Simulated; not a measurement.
# MgAl$_{2}$C$_{2}$: a failed or faulty run and its cure

System: MgAl$_{2}$C$_{2}$ (P-3m1, 5 atoms in the cell).
Method of the first run: DFT, PBE, plane waves, PAW.

The structure derives from a Materials Project entry. The geometry comes from this level: r2SCAN. Text and figures count atoms from 1; the logs count them from 0 in places.

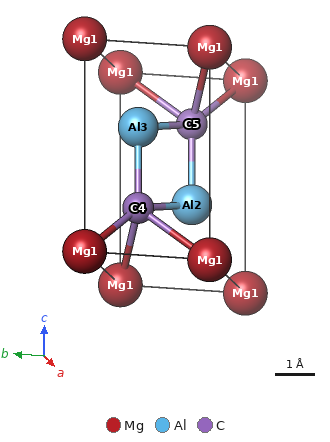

Fig. 1: The structure (ball-and-stick view of the cell of the calculation, seen at an oblique angle; atoms are numbered from 1 in the order of the input). Near neighbours in the crystal (not all of them lie inside the picture): Mg has 6 C at 2.50 Å; Al has 4 C at 2.00 to 2.19 Å; C has 4 Al at 2.00 to 2.19 Å and 3 Mg at 2.50 Å.

### Input, the first run
```yaml
crystal:
  lattice:
    - [3.3727360081, 0.0, 0.0]
    - [-1.686368004, 2.9208750632, 0.0]
    - [0.0, 0.0, 5.7841778092]
  atoms:
    - { symbol: Mg, position: [0.0, 0.0, 0.0] }
    - { symbol: Al, position: [0.6666666667, 0.3333333333, 0.3505364214] }
    - { symbol: Al, position: [0.3333333333, 0.6666666667, 0.6494635786] }
    - { symbol: C, position: [0.3333333333, 0.6666666667, 0.2703444154] }
    - { symbol: C, position: [0.6666666667, 0.3333333333, 0.7296555846] }
kpoints:
  mp_grid: { grid: [6, 6, 4] }
hamiltonian:
  xc: pbe
scf:
  occupations: { method: fixed }
  n_extra_bands: 5
  n_bands: 12
output:
  forces: true
  stress: true
  eigenvalues: true
```

Launched with:
```bash
dft run input.yaml --threads 4 --pin off --max-ram 4608MiB --backend cpu --events-out ev --progress --plain --runs-dir out
```

Hardware: 4 threads of Intel Xeon @ 2.50GHz (Skylake/Cascade Lake), 189 GiB of memory available, shared host.

### Output (the first run)
```
Error: YAML parse error: error: line 19 column 3: unknown field `n_bands`, expected one of max_iter, algorithm, n_extra_bands, self_checks, convergence, lower_state_search, omitted_lower_state_checks, lower_solution_reach, mixing, occupations, eigensolver, initial_density, exx
  --> <input>:19:3
   |
17 |   occupations: { method: fixed }
18 |   n_extra_bands: 5
19 |   n_bands: 12
   |   ^ unknown field `n_bands`, expected one of max_iter, algorithm, n_extra_bands, self_checks, convergence, lower_state_search, omitted_lower_state_checks, lower_solution_reach, mixing, occupations, eigensolver, initial_density, exx
20 | output:
21 |   forces: true
   |
```

### Diagnose this run and give a change of the input that cures it.

Some settings of this run were drawn to be unusual or wrong. The program refused the input: “YAML parse error: error: line 19 column 3: unknown field `n_bands`, expected one of max_iter, algorithm, n_extra_bands, self_checks, convergence, lower_state_search, omitted_lower_state_checks, lower_solution_reach, mixing, occupations, eigensolver, initial_density, exx --> <input>:19:3 | 17 | occupations: { method: …”

A run of the same system that converges differs from this input as follows (lines with − go, lines with + come):
```diff
-  n_bands: 12
```

### Output, shortened to warnings, some set-up lines, iterations and results (the second run)
```
Basis set: ecut = 420 eV, 1135 PW (Γ), exchange–correlation on 48×48×80 points (8 copies of the dense FFT grid, shifted against one another)
Symmetry: 12 space group operations
k-points: 24 of 144
Initial density: superposition of atomic densities (neutral atoms: chi_scale 0, normalization atom), corrected by the library's trained network
[...]
SCF iter   1: F=—  HF=-3500.983573 eV  |F-HF|=—  |Δ(HF+E_count)|=         —  Δρ=2.03e-3  dr2=3.26e-3  ethr=1.77e-3  ⟨swp⟩=4.9  Hψ=1935  notcnv=0  defer=64
SCF iter   2: F=—  HF=-3500.982951 eV  |F-HF|=—  |Δ(HF+E_count)|=   6.23e-4  Δρ=9.24e-4  dr2=8.18e-4  ethr=1.36e-5  ⟨swp⟩=2.4  Hψ=763  notcnv=0  defer=70
SCF iter   3: F=—  HF=-3500.982843 eV  |F-HF|=—  |Δ(HF+E_count)|=   1.08e-4  Δρ=4.91e-4  dr2=1.13e-4  ethr=3.41e-6  ⟨swp⟩=2.0  Hψ=563  notcnv=0  defer=70
SCF iter   4: F=—  HF=-3500.982878 eV  |F-HF|=—  |Δ(HF+E_count)|=   3.49e-5  Δρ=1.98e-4  dr2=1.57e-5  ethr=4.70e-7  ⟨swp⟩=2.0  Hψ=501  notcnv=0  defer=30
SCF iter   5: F=—  HF=-3500.982762 eV  |F-HF|=—  |Δ(HF+E_count)|=   1.16e-4  Δρ=5.66e-5  dr2=6.11e-7  ethr=6.56e-8  ⟨swp⟩=2.0  Hψ=569  notcnv=0  defer=24
SCF iter   6: F=-3500.982763 eV  HF=-3500.982763 eV  |F-HF|=7.18e-8  |Δ(HF+E_count)|=   1.70e-6  Δρ=1.18e-5  dr2=3.18e-8  ethr=4.17e-10  ⟨swp⟩=9.2  Hψ=2283  notcnv=0
SCF 1 converged in 6 iterations: F = -3500.982763 eV  dr2 = 3.18e-8
SCF converged after 6 iterations
Free energy (F): -3500.982763 eV
Harris-Foulkes:  -3500.982763 eV  (|F-HF|=7.18e-8)
Internal energy: -3500.982763 eV  (E = F + TS)
E sigma→0 (E₀):  -3500.982763 eV
Fermi energy:    8.655579 eV
--- Per-component energies (eV) ---
  E_band       = -273.830826
  E_kinetic    = 306.935229
  E_local      = -1830.808465  (includes V_loc(G=0)·N_el)
  E_nonlocal   = 168.510837
  E_hartree    = 674.668143
  E_xc         = -208.484911
  E_vxc        = -219.598189  (∫ρ·V_xc dr)
  E_paw        = -1425.518763  (= ΣΔE_a)
  E_vpaw       = -48.208899  (= ΣTr[D̂ρ^β])
  E_aug_tail   = 0.000001  (compensation charges beyond the density's cutoff)
  E_ewald      = -1186.284836
  E_smearing   = -0.000000  (= −TS)
  E_closure    = -0.000000  (closes the sum)
  Σ components = -3500.982763   (vs F -3500.982763, Δ=0.00e0)
--- Forces (eV/Å), atoms counted from 1 ---
  atom   1  Mg    -0.00000000    -0.00000000     0.00000000
  atom   2  Al    -0.00000000     0.00000000    -0.04560266
  atom   3  Al     0.00000000    -0.00000000     0.04560266
  atom   4  C     -0.00000000     0.00000000    -0.08814340
  atom   5  C      0.00000000     0.00000000     0.08814340
  max |Σ_I F_I| component: 2.78e-17 eV/Å
--- Stress (GPa, compression-positive) ---
        2.886139       0.000000       0.000000
       -0.000000       2.886139      -0.000000
        0.000000      -0.000000       2.324646
  P = ⅓ Tr σ = 2.6990 GPa (26.990 kbar)
```

### The two runs side by side

```tsv
quantity	the first run	the second run
outcome	refused	converged
free energy per atom (eV)	–	−700.1966
gap on the mesh (eV)	–	1.86
pressure (GPa)	–	2.70
volume per atom (Å³)	–	11.40
largest force (eV/Å)	–	0.088
SCF iterations	–	6
irreducible k-points	–	24
plane waves at Γ	–	1135
```
